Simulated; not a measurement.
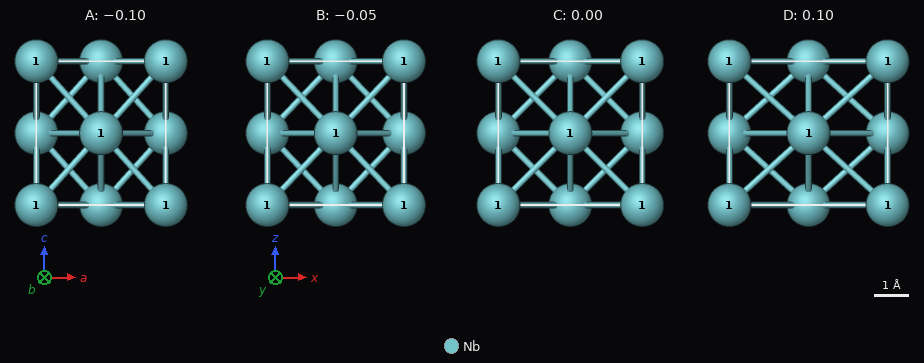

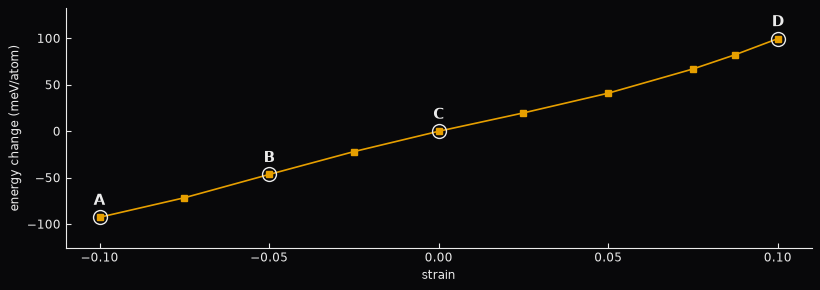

Energy scan for a crystal of Nb (Fm-3m), in which the cell is strained along x alone, with the atoms kept at their fractional coordinates. x, y and z are the Cartesian axes of the input. The lettered frames are marked on the plot. Style: ball-and-stick. Shown: the conventional cell (4 times the calculation's cell), along the b axis. Lengths and directions refer to the drawn axes.

Method: DFT PBEsol, scalar-relativistic, plane waves, PAW. Settings: plane-wave cutoff 420 eV; k-point mesh 20 × 20 × 20; occupations gaussian; smearing width 0.15 eV; no spin polarisation. Energies (free energies at the smearing named) are counted from the cell as listed in its source, which wasn't relaxed.

> Read off the main features of the energy profile.

Of the computed points the lowest is at the strain −0.10, −92.6 meV/atom. The energy is still falling at the end of the range, so the minimum along this coordinate lies there or beyond. At the ends of the scan the energy is −92.6 meV/atom (−0.10) and 99.7 meV/atom (0.10). The unrelaxed reference is under a pressure of −6.9 GPa, which tilts the curve. The distortion takes the space group from Fm-3m to I4/mmm. At the strain −0.10 the cell of the drawing goes a 4.230 → 3.807 Å.

Cost: 10 of the runs behind this (PBEsol single point) needed 4.6 to 7.4 s of wall time each (median 5.4 s), on one thread of Arm Neoverse V1 or Arm Neoverse V2. Launch command: `dft run input.yaml --threads 1 --pin off --max-ram 2560MiB --backend cpu --events-out ev --progress --plain --runs-dir out`. The hosts were shared with other jobs. The program was a development build.
